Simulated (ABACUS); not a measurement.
Electronic-structure run of BN

System: BN (P6₃mc, 4 atoms in the cell).
Method: Kohn-Sham DFT of a periodic cell, PBE, PseudoDojo NC SR 0.5 PBE standard, no spin polarisation (ABACUS 3.10.1).

The structure derives from a Materials Project entry. It belongs to a series of runs on one base structure; here: bands on the converged density.

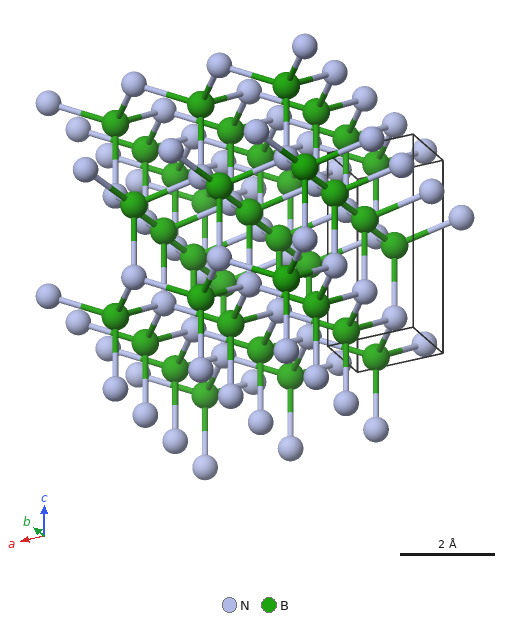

Figure 1. The input geometry (ball-and-stick view of the cell of the calculation, repeated 3 × 4 × 1, seen at an oblique angle; bonded neighbours outside the cell are drawn too). Near neighbours in the crystal (not all of them lie inside the picture): N has 4 B at 1.57 to 1.58 Å; B has 4 N at 1.57 to 1.58 Å.

**Key numbers**

- outcome: converged
- space group (tolerance 0.01 Å): P6₃mc (186)
- electrons treated: 16
- Fermi energy of the self-consistent step: 12.828 eV
- gap on the band path: 5.27 eV
- hardware: 4 threads of Intel Xeon @ 2.90GHz (Ice Lake), 16 GiB of memory available, shared host
- wall time: 4.4 s (CPU time 17 s)
- peak memory: 0.36 GiB

**Input file**
```
INPUT_PARAMETERS
suffix              BN
calculation         nscf
basis_type          pw
pseudo_dir          ./
symmetry            -1
dft_functional      pbe
ecutwfc             84.0
pseudo_rcut         10
nspin               1
nbands              18
ks_solver           dav
smearing_method     fd
smearing_sigma      0.00367493
scf_thr             1e-08
scf_nmax            100
mixing_type         broyden
mixing_beta         0.7
init_chg            file
pw_diag_thr         1e-07
out_band            1
kpar                4
```

**File STRU**
```
ATOMIC_SPECIES
N 14.0070 N.upf
B 10.8100 B.upf

LATTICE_CONSTANT
1.8897261246

LATTICE_VECTORS
2.5539396017 0.0000000000 0.0000000000
-1.2769698009 2.2117765748 0.0000000000
0.0000000000 0.0000000000 4.2268550000

ATOMIC_POSITIONS
Direct

N
0.0
2
0.3333333333 0.6666666667 0.1252760000 1 1 1
0.6666666667 0.3333333333 0.6252760000 1 1 1

B
0.0
2
0.3333333333 0.6666666667 0.4997240000 1 1 1
0.6666666667 0.3333333333 0.9997240000 1 1 1
```

**File KPT**
```
K_POINTS
12
Line
0.00000000 0.00000000 0.00000000 10 // G
0.50000000 0.00000000 0.00000000 10 // M
0.33333333 0.33333333 0.00000000 10 // K
0.00000000 0.00000000 0.00000000 10 // G
0.00000000 0.00000000 0.50000000 10 // A
0.50000000 0.00000000 0.50000000 10 // L
0.33333333 0.33333333 0.50000000 10 // H
0.00000000 0.00000000 0.50000000 1 // A
0.50000000 0.00000000 0.50000000 10 // L
0.50000000 0.00000000 0.00000000 1 // M
0.33333333 0.33333333 0.00000000 10 // K
0.33333333 0.33333333 0.50000000 1 // H
```

Command:
```bash
OMP_NUM_THREADS=1 mpirun -np 4 abacus > log
```

**What the program printed**
```
ABACUS v3.10.1

               Atomic-orbital Based Ab-initio Computation at UStc

 ------------------------------------------------------------------------------------

 READING GENERAL INFORMATION
                           global_out_dir = OUT.BN/
                           global_in_card = INPUT
                               pseudo_dir = ./
                              orbital_dir =
                                    DSIZE = 4
                                    GSIZE = 1

 READING UNITCELL INFORMATION
                                    ntype = 2
                  lattice constant (Bohr) = 1.88973
              lattice constant (Angstrom) = 1

 READING ATOM TYPE 1
                               atom label = N
                      L=0, number of zeta = 1
                      L=1, number of zeta = 1
                      L=2, number of zeta = 1
             number of atom for this type = 2

 READING ATOM TYPE 2
                               atom label = B
                      L=0, number of zeta = 1
                      L=1, number of zeta = 1
                      L=2, number of zeta = 1
             number of atom for this type = 2

                        TOTAL ATOM NUMBER = 4
DIRECT COORDINATES
    atom                   x                   y                   z     mag                  vx                  vy                  vz
taud_N1            0.3333333333        0.6666666667        0.1252760000  0.0000        0.0000000000        0.0000000000        0.0000000000
taud_N2            0.6666666667        0.3333333333        0.6252760000  0.0000        0.0000000000        0.0000000000        0.0000000000
taud_B1            0.3333333333        0.6666666667        0.4997240000  0.0000        0.0000000000        0.0000000000        0.0000000000
taud_B2            0.6666666667        0.3333333333        0.9997240000  0.0000        0.0000000000        0.0000000000        0.0000000000

                          Volume (Bohr^3) = 161.126
                             Volume (A^3) = 23.8764

 Lattice vectors: (Cartesian coordinate: in unit of a_0)
             +2.55394                  +0                  +0
             -1.27697            +2.21178                  +0
                   +0                  +0            +4.22685
 Reciprocal vectors: (Cartesian coordinate: in unit of 2 pi/a_0)
            +0.391552           +0.226063                  -0
                   -0           +0.452125                  -0
                   +0                  -0           +0.236583
 The esolver type has been set to : ksdft_pw

                PAO radial cut off (Bohr) = 10

 Read in pseudopotential file is N.upf
                     pseudopotential type = NC
          exchange-correlation functional = PBE
                 nonlocal core correction = 1
                        valence electrons = 5
                                     lmax = 1
                           number of zeta = 2
                     number of projectors = 4
                           L of projector = 0
                           L of projector = 0
                           L of projector = 1
                           L of projector = 1
                PAO radial cut off (Bohr) = 10

 Read in pseudopotential file is B.upf
                     pseudopotential type = NC
          exchange-correlation functional = PBE
                 nonlocal core correction = 1
                        valence electrons = 3
                                     lmax = 1
                           number of zeta = 2
                     number of projectors = 4
                           L of projector = 0
                           L of projector = 0
                           L of projector = 1
                           L of projector = 1
     initial pseudo atomic orbital number = 16

 SETUP THE ELECTRONS NUMBER
             electron number of element N = 5
       total electron number of element N = 10
             electron number of element B = 3
       total electron number of element B = 6
            AUTOSET number of electrons:  = 16
                           occupied bands = 8
                                   NBANDS = 18
                                   NLOCAL = 36

 SETUP THE PLANE WAVE BASIS
 energy cutoff for charge/potential (unit:Ry) = 336
            fft grid for charge/potential = [ 30, 30, 48 ]
                        fft grid division = [ 1, 1, 1 ]
        big fft grid for charge/potential = [ 30, 30, 48 ]
                                     nbxx = 43200
                                     nrxx = 43200

 SETUP PLANE WAVES FOR CHARGE/POTENTIAL
                    number of plane waves = 16733
                         number of sticks = 547

 PARALLEL PW FOR CHARGE/POTENTIAL
     PROC   COLUMNS(POT)             PW
        1            547          16733
 --------------- sum -------------------
        1            547          16733
                            number of |g| = 867
                                  max |g| = 30.3608
                                  min |g| = 0

----------- Double Check Mixing Parameters Begin ------------
mixing_type: broyden
mixing_beta: 0.7
mixing_gg0: 1
mixing_gg0_min: 0.1
mixing_ndim: 8
----------- Double Check Mixing Parameters End ------------

 SETUP K-POINTS
                                    nspin = 1
                                   nkstot = 93
K-POINTS DIRECT COORDINATES
 KPOINTS    DIRECT_X    DIRECT_Y    DIRECT_Z  WEIGHT
       1  0.00000000  0.00000000  0.00000000  1.0000
       2  0.05000000  0.00000000  0.00000000  1.0000
       3  0.10000000  0.00000000  0.00000000  1.0000
       4  0.15000000  0.00000000  0.00000000  1.0000
       5  0.20000000  0.00000000  0.00000000  1.0000
       6  0.25000000  0.00000000  0.00000000  1.0000
       7  0.30000000  0.00000000  0.00000000  1.0000
       8  0.35000000  0.00000000  0.00000000  1.0000
       9  0.40000000  0.00000000  0.00000000  1.0000
      10  0.45000000  0.00000000  0.00000000  1.0000
      11  0.50000000  0.00000000  0.00000000  1.0000
      12  0.48333333  0.03333333  0.00000000  1.0000
      13  0.46666667  0.06666667  0.00000000  1.0000
      14  0.45000000  0.10000000  0.00000000  1.0000
      15  0.43333333  0.13333333  0.00000000  1.0000
      16  0.41666666  0.16666666  0.00000000  1.0000
      17  0.40000000  0.20000000  0.00000000  1.0000
      18  0.38333333  0.23333333  0.00000000  1.0000
      19  0.36666666  0.26666666  0.00000000  1.0000
      20  0.35000000  0.30000000  0.00000000  1.0000
      21  0.33333333  0.33333333  0.00000000  1.0000
      22  0.30000000  0.30000000  0.00000000  1.0000
      23  0.26666666  0.26666666  0.00000000  1.0000
      24  0.23333333  0.23333333  0.00000000  1.0000
      25  0.20000000  0.20000000  0.00000000  1.0000
      26  0.16666666  0.16666666  0.00000000  1.0000
      27  0.13333333  0.13333333  0.00000000  1.0000
      28  0.10000000  0.10000000  0.00000000  1.0000
      29  0.06666667  0.06666667  0.00000000  1.0000
      30  0.03333333  0.03333333  0.00000000  1.0000
[... 63 further k points ...]

           k-point number in this process = 24
       minimum distributed K point number = 23

[... K-POINTS CARTESIAN COORDINATES: 24 rows ...]

[... K-POINTS DIRECT COORDINATES: 24 rows ...]

 SETUP PLANE WAVES FOR WAVE FUNCTIONS
     energy cutoff for wavefunc (unit:Ry) = 84
              fft grid for wave functions = [ 30, 30, 48 ]
                    number of plane waves = 2779
                         number of sticks = 163

 PARALLEL PW FOR WAVE FUNCTIONS
     PROC   COLUMNS(POT)             PW
        1            163           2779
 --------------- sum -------------------
        1            163           2779

 SETUP NONLOCAL PSEUDOPOTENTIALS IN PLANE WAVE BASIS
 N non-local projectors:
 projector 1 L=0
 projector 2 L=0
 projector 3 L=1
 projector 4 L=1
 B non-local projectors:
 projector 1 L=0
 projector 2 L=0
 projector 3 L=1
 projector 4 L=1
      TOTAL NUMBER OF NONLOCAL PROJECTORS = 32

 Init Non-Local PseudoPotential table :
 Init Non-Local-Pseudopotential done.

                                     npwx = 2113

 Make real space PAO into reciprocal space.
       max mesh points in Pseudopotential = 1001
     dq(describe PAO in reciprocal space) = 0.01
                                    max q = 1104

 number of pseudo atomic orbitals for N is 2
WARNING: norm of atomic wavefunction # 2 of atomic type N is 0.999999, renormalized

 number of pseudo atomic orbitals for B is 2
WARNING: norm of atomic wavefunction # 2 of atomic type B is 0.999877, renormalized

 -------------------------------------------
 NONSELF-CONSISTENT
 -------------------------------------------
                                 init_chg = file
 try to read charge from file
 Read in the charge density: OUT.BN//BN-CHARGE-DENSITY.restart

 PW ALGORITHM --------------- ION=   1  ELEC=   1--------------------------------
 k(1/93) Iter steps (avg)=16 threshold=1e-07
 k(2/93) Iter steps (avg)=20 threshold=1e-07
 k(3/93) Iter steps (avg)=21 threshold=1e-07
 k(4/93) Iter steps (avg)=21 threshold=1e-07
 k(5/93) Iter steps (avg)=23 threshold=1e-07
 k(6/93) Iter steps (avg)=16 threshold=1e-07
 k(7/93) Iter steps (avg)=13 threshold=1e-07
 k(8/93) Iter steps (avg)=13 threshold=1e-07
 k(9/93) Iter steps (avg)=11 threshold=1e-07
 k(10/93) Iter steps (avg)=11 threshold=1e-07
 k(11/93) Iter steps (avg)=14 threshold=1e-07
 k(12/93) Iter steps (avg)=15 threshold=1e-07
 k(13/93) Iter steps (avg)=15 threshold=1e-07
 k(14/93) Iter steps (avg)=10 threshold=1e-07
 k(15/93) Iter steps (avg)=14 threshold=1e-07
 k(16/93) Iter steps (avg)=12 threshold=1e-07
 k(17/93) Iter steps (avg)=16 threshold=1e-07
 k(18/93) Iter steps (avg)=15 threshold=1e-07
 k(19/93) Iter steps (avg)=17 threshold=1e-07
 k(20/93) Iter steps (avg)=18 threshold=1e-07
 k(21/93) Iter steps (avg)=20 threshold=1e-07
 k(22/93) Iter steps (avg)=16 threshold=1e-07
 k(23/93) Iter steps (avg)=14 threshold=1e-07
 k(24/93) Iter steps (avg)=12 threshold=1e-07
[... levels at 24 k points of this process ...]

 Density error is 0.00000000000
                          Error Threshold = 1.00000000000e-07
----------------------------------------------------------
     Energy           Rydberg                 eV
----------------------------------------------------------
 E_KohnSham     -53.4901337842       -727.7706062476
 E_KS(sigma->0) -53.4901337842       -727.7706062476
 E_Harris       -53.4901337842       -727.7706062476
 E_band         3.8501666820         52.3842051244
 E_one_elec     9.1268759727         124.1775181673
 E_Hartree      7.2723185757         98.9449703003
 E_xc           -17.4604341848       -237.5613944674
 E_Ewald        -52.4288941477       -713.3317002478
 E_entropy(-TS) -0.0000000000        -0.0000000000
 E_descf        0.0000000000         0.0000000000
 E_exx          0.0000000000         0.0000000000
 E_Fermi        0.9469480784         12.8838895762
----------------------------------------------------------

 charge density convergence is achieved
 final etot is -727.77060625 eV
 EFERMI = 12.883889576 eV

 STATE ENERGY(eV) AND OCCUPATIONS    NSPIN == 1
 1/24 kpoint (Cartesian) = 0.0000 0.0000 0.0000 (2081 pws)
       1       -9.12351      0.0215054
       2       -5.01798      0.0215054
       3       0.325529      0.0215054
       4        9.04461      0.0215054
       5        9.04461      0.0215054
       6        10.8694      0.0215054
       7        11.1437      0.0215054
       8        11.1437      0.0215054
       9        19.5382    3.41889e-60
      10        19.5382    3.41889e-60
      11        19.7223    8.61249e-62
      12        20.6270    1.19262e-69
      13        21.7993    7.83739e-80
      14        23.0207        0.00000
      15        23.0207        0.00000
      16        27.1985        0.00000
      17        32.8288        0.00000
      18        32.8424        0.00000

 2/24 kpoint (Cartesian) = 0.019578 0.011303 0.0000 (2069 pws)
       1       -9.06943      0.0215054
       2       -4.97635      0.0215054
       3       0.379224      0.0215054
       4        8.78748      0.0215054
       5        8.93957      0.0215054
       6        10.8136      0.0215054
       7        10.9338      0.0215054
       8        11.0868      0.0215054
       9        19.4128    4.19946e-59
      10        19.6493    3.70918e-61
      11        19.8539    6.19029e-63
      12        20.8042    3.44607e-71
      13        22.0030    1.33394e-81
      14        23.0338        0.00000
      15        23.1802        0.00000
      16        27.1220        0.00000
      17        31.3655        0.00000
      18        32.6843        0.00000

 3/24 kpoint (Cartesian) = 0.039155 0.022606 0.0000 (2082 pws)
       1       -8.90778      0.0215054
       2       -4.85338      0.0215054
       3       0.539591      0.0215054
       4        8.08397      0.0215054
       5        8.65425      0.0215054
       6        10.3428      0.0215054
       7        10.6582      0.0215054
       8        10.9197      0.0215054
       9        19.2019    2.84976e-57
      10        19.9567    7.91790e-64
      11        20.0607    9.89882e-65
      12        21.3030    1.60479e-75
      13        22.4308    2.56418e-85
      14        23.1827        0.00000
      15        23.6327        0.00000
      16        26.8911        0.00000
      17        29.9923        0.00000
      18        32.3746        0.00000

 4/24 kpoint (Cartesian) = 0.058733 0.033909 0.0000 (2084 pws)
       1       -8.64043      0.0215054
       2       -4.65535      0.0215054
       3       0.804366      0.0215054
       4        7.08356      0.0215054
       5        8.25548      0.0215054
       6        9.49161      0.0215054
       7        10.3922      0.0215054
       8        10.6601      0.0215054
       9        18.9584    3.71462e-55
      10        20.2883    1.04326e-66
      11        20.3886    1.40285e-67
      12        21.8621    2.23056e-80
      13        22.7442    4.86069e-88
      14        23.7547        0.00000
      15        24.3129        0.00000
      16        26.5202        0.00000
      17        28.9177        0.00000
      18        32.1723        0.00000

 5/24 kpoint (Cartesian) = 0.078310 0.045213 0.0000 (2092 pws)
       1       -8.27094      0.0215054
       2       -4.39477      0.0215054
       3        1.16923      0.0215054
       4        5.93447      0.0215054
       5        7.81104      0.0215054
       6        8.48567      0.0215054
       7        10.0197      0.0215054
       8        10.3428      0.0215054
       9        18.7072    5.64621e-53
      10        20.4885    1.90270e-68
      11        20.8459    1.49711e-71
      12        22.0393    6.44774e-82
      13        23.2045        0.00000
      14        24.5040        0.00000
      15        25.1386        0.00000
      16        26.2200        0.00000
      17        28.2675        0.00000
      18        32.2481        0.00000

 6/24 kpoint (Cartesian) = 0.097888 0.056516 0.0000 (2104 pws)
       1       -7.80533      0.0215054
       2       -4.09436      0.0215054
       3        1.62673      0.0215054
       4        4.75608      0.0215054
       5        7.37348      0.0215054
       6        7.41339      0.0215054
       7        9.54062      0.0215054
       8        10.0084      0.0215054
       9        18.4702    6.46535e-51
      10        20.5250    9.18278e-69
      11        21.2362    6.09434e-75
      12        22.0666    3.73340e-82
      13        23.4365        0.00000
      14        25.1714        0.00000
      15        26.0258        0.00000
      16        26.4623        0.00000
      17        27.9652        0.00000
      18        32.0387        0.00000

[... levels at 18 further k points ...]

 --------------------------------------------
 !FINAL_ETOT_IS -727.7706062475620 eV
 --------------------------------------------

 Output bands in file: OUT.BN/BANDS_1.dat
```

**Standard output**
```
ABACUS v3.10.1

               Atomic-orbital Based Ab-initio Computation at UStc

 UNIFORM GRID DIM        : 30 * 30 * 48
 UNIFORM GRID DIM(BIG)   : 30 * 30 * 48
 ---------------------------------------------------------
 ---------------------------------------------------------
 SPIN    KPOINTS         PROCESSORS  THREADS
 1       93              4           4
 ---------------------------------------------------------
 Use plane wave basis
 ---------------------------------------------------------
 ELEMENT NATOM       XC
 N       2
 B       2
 ---------------------------------------------------------
 Initial plane wave basis and FFT box
 ---------------------------------------------------------
 -------------------------------------------
 NONSELF-CONSISTENT :
 -------------------------------------------
 START CHARGE      : file
 ITER       ETOT/eV          EDIFF/eV         DRHO     TIME/s
 DA1     -7.27770606e+02   0.00000000e+00   0.0000e+00   4.02
```
